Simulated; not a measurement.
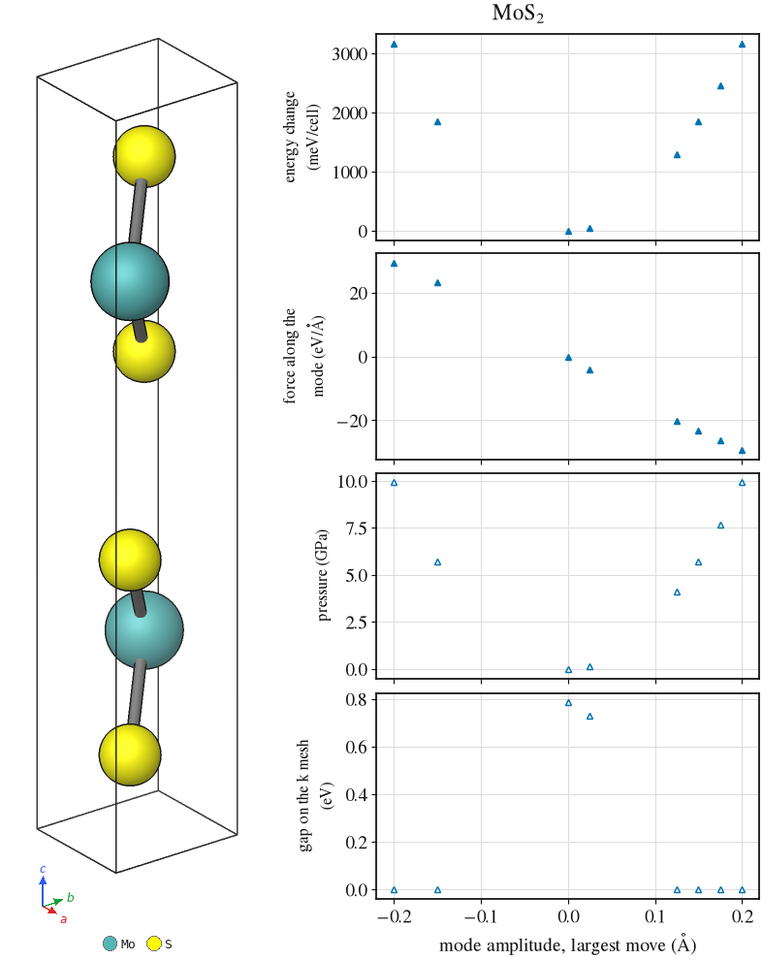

The figure shows the energy change, force along the mode, pressure and gap on the k mesh against mode amplitude for MoS₂, space group P6_3/mmc (No. 194). The cell is drawn beside the plot.

Structure:
```xyz
6
Lattice="3.1494 0.0000 0.0000 -1.5747 2.7274 0.0000 0.0000 0.0000 12.0908" Properties=species:S:1:pos:R:3 pbc="T T T"
Mo    0.0000    1.8183    3.0227
Mo    1.5747    0.9091    9.0681
S     0.0000    1.8183    7.5022
S     1.5747    0.9091    1.4568
S     0.0000    1.8183   10.6339
S     1.5747    0.9091    4.5886
```

Displacement pattern for amplitude 1 (x, y, z for each atom, in the order of the cell):
```tsv
atom	x	y	z
Mo1	0.00	0.00	-0.65
Mo2	0.00	0.00	0.65
S3	0.00	0.00	-1.00
S4	0.00	0.00	1.00
S5	0.00	0.00	-1.00
S6	0.00	0.00	1.00
```

Computed with an electronic-structure code: a normal mode of the cell frozen into a crystal at growing amplitude, by plane-wave density functional theory with PAW datasets, free energies less that of the undisturbed cell, pressure positive in compression; scalar-relativistic. Level: PBE with D3(BJ), no spin polarisation.

```csv
setting,value
wave cutoff,420 eV
k mesh,12×12×4
occupations,Gaussian
smearing width,0.05 eV
k shift,"(0, 0, 0) (mesh steps)"
start,relaxed
```

The points at mode amplitude −0.15, −0.05, 0.1 and 0.2 follow from computed ones by symmetry.

The points at mode amplitude −0.100 Å, −0.050 Å, 0.050 Å, 0.075 Å and 0.100 Å are left out of the plot. What values does the calculation give there?

| mode amplitude, largest move (Å) | energy change (meV/cell) | force along the mode (eV/Å) | pressure (GPa) | gap on the k mesh (eV) |
| --- | --- | --- | --- | --- |
| −0.100 | 837.7 | 16.6 | 2.658 | 0.119 |
| −0.050 | 210.8 | 8.4 | 0.663 | 0.584 |
| 0.050 | 210.8 | −8.4 | 0.663 | 0.584 |
| 0.075 | 473.1 | −12.6 | 1.499 | 0.370 |
| 0.100 | 837.7 | −16.6 | 2.658 | 0.119 |

Limits of the calculation: gap closes along the scan on a mesh chosen for the insulator.

Timing: 9 of the runs behind this (PBE+D3(BJ) single point; inputs of 6 atoms) needed 4.2 to 6 s of wall time each (median 5.3 s), on 2 threads of Intel Xeon Platinum 8259CL (Skylake/Cascade Lake). Launch command: `dft run input.yaml --threads 2 --pin off --max-ram 5120MiB --backend cpu --events-out ev --progress --plain --runs-dir out`. The hosts were shared with other jobs. The program was a development build.
